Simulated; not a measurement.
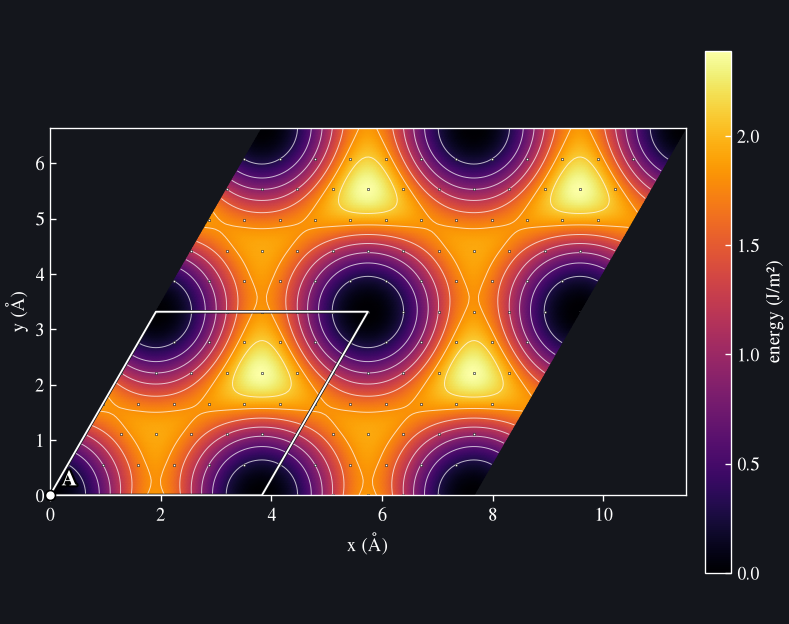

GaP (R-3m, No. 166; 12 atoms in the cell). Gamma surface: rigid slide across a plane, one fault a cell; the plane is (0 0 1) of the conventional cell, and the faces at the cut hold P and P. Places are given modulo a cell vector. The map is drawn in real space over the plane of the slide. Nothing is relaxed (rigid halves, spacing across the cut fixed). The grid has 6 × 6 points; 10 points were computed and 26 follow by symmetry. All energies are given in J/m² relative to the lowest grid point. The band gap closes in part of the range. Computed with DFT PBEsol, scalar-relativistic, plane waves, PAW. Settings: cutoff 420 eV, k-mesh 8×8×2 in the order of the run's cell vectors, gaussian smearing 0.05 eV, no spin polarisation.

In the figure: a smooth colour map with a few white contour lines, dots at the grid points, the outline of one cell of the 2 × 2 shown, the point A. Between grid points the surface is interpolated.

What is the easiest way out of the well at A, and how high is the barrier?

The easiest path leads from the well at (0/6, 0/6) of the cell vectors to its copy one period on. Its highest point lies about 1.8 J/m² above the bottom of the first well on the interpolated surface, at about (0.46, 0.07) of the cell vectors. The start is the relaxed structure and all else is held, so a fully relaxed path at this level can only be lower.

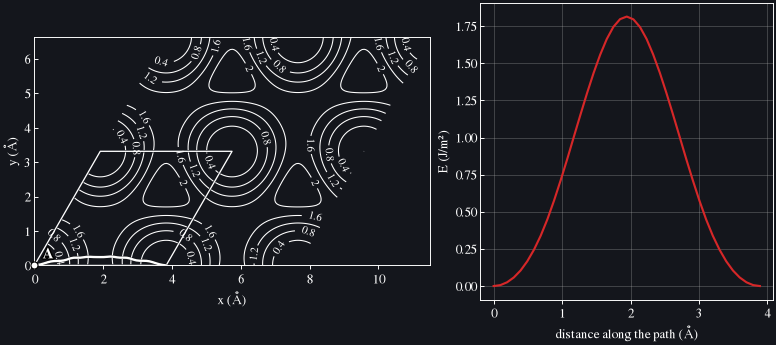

Drawn: contour lines labelled in J/m², a line along the lowest path, the outline of one cell of the 2 × 2 shown, the energy along the path at the right. Between grid points the surface is interpolated.

PAW datasets: the set soft_1.

The run behind this (12 atoms in its input) took 10 min of wall time on 2 threads of Arm Neoverse N1. Launch command: `dft run input.yaml --threads 2 --pin off --max-ram 4096MiB --backend cpu --events-out ev --progress --plain --runs-dir out`. The host was shared, so the time is rough. The program was a development build.
